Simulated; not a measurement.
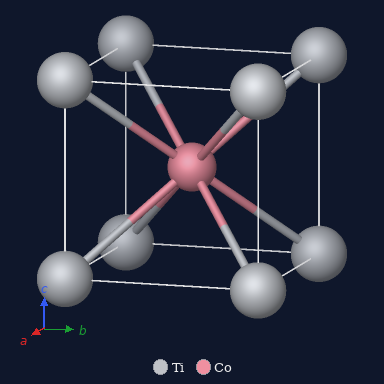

System: TiCo, space group Pm-3m (No. 221). The picture shows the cell.

The given structure:
```yaml
crystal:
  lattice:
    - [2.98611, 0.00000, 0.00000]
    - [0.00000, 2.98611, 0.00000]
    - [0.00000, 0.00000, 2.98611]
  atoms:
    - { symbol: Ti, position: [0.00000, 0.00000, 0.00000] }
    - { symbol: Co, position: [0.50000, 0.50000, 0.50000] }
```

Method: deformation of a crystal at fixed volume, lengths along the axis scaled against those across it, fractional coordinates fixed, by plane-wave density functional theory with PAW datasets, free energies less that of the undisturbed cell, pressure positive in compression; scalar-relativistic. Level: PBE, collinear spin.

```
       setting                              value
   wave cutoff                             420 eV
        k mesh                           18×18×18
   occupations                           Gaussian
smearing width                            0.15 eV
       k shift             (0, 0, 0) (mesh steps)
         start                           as given
          path                         tetragonal
axis direction  (0, 0, 1) (Cartesian unit vector)
```

What does the calculation give for the energy change, pressure and total moment against relative axial ratio? The relative axial ratio takes the values 0.707, 0.850, 1.000, 1.414.

The energy change is 400 meV/atom at relative axial ratio 0.707 and 219 meV/atom at 1.414; the lowest computed point is at relative axial ratio 1.000 (0 meV/atom). The pressure goes from 3.143 GPa at relative axial ratio 0.707 to −2.434 GPa at 1.414, not monotonically, and changes sign near 0.79. The total moment goes from 0.410 μB/cell at relative axial ratio 0.707 to 0.000 μB/cell at 1.414, not monotonically, with a low of 0.000 μB/cell at 0.850 and a high of 0.861 μB/cell at 1.000; the moment is lost at 0.850 and 1.414.

```json
{"axial ratio relative to the start": "0.707", "energy change (meV/atom)": "400", "pressure (GPa)": "3.143", "total moment (μB/cell)": "0.410"}
{"axial ratio relative to the start": "0.850", "energy change (meV/atom)": "80", "pressure (GPa)": "-1.997", "total moment (μB/cell)": "0.000"}
{"axial ratio relative to the start": "1.000", "energy change (meV/atom)": "0", "pressure (GPa)": "-0.175", "total moment (μB/cell)": "0.861"}
{"axial ratio relative to the start": "1.414", "energy change (meV/atom)": "219", "pressure (GPa)": "-2.434", "total moment (μB/cell)": "0.000"}
```

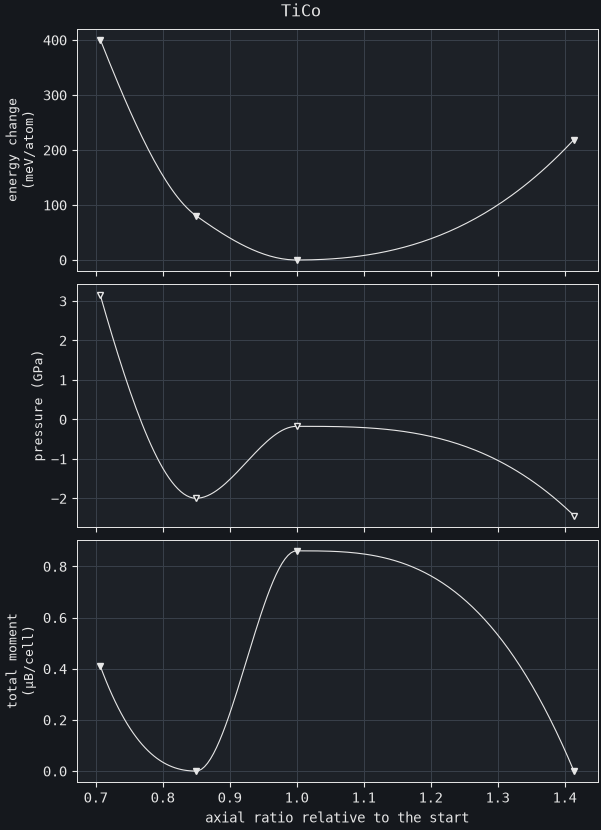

Note: reference crystal is not relaxed; state may not be the lowest.

Cost: 4 of the runs behind this (PBE single point; inputs of 2 atoms) needed 19 s to 3.1 min of wall time each, on one thread of Arm Neoverse V2. Launch command: `dft run input.yaml --threads 1 --pin off --max-ram 2560MiB --backend cpu --events-out ev --progress --plain --runs-dir out`. The hosts were shared, and the program was a development build.
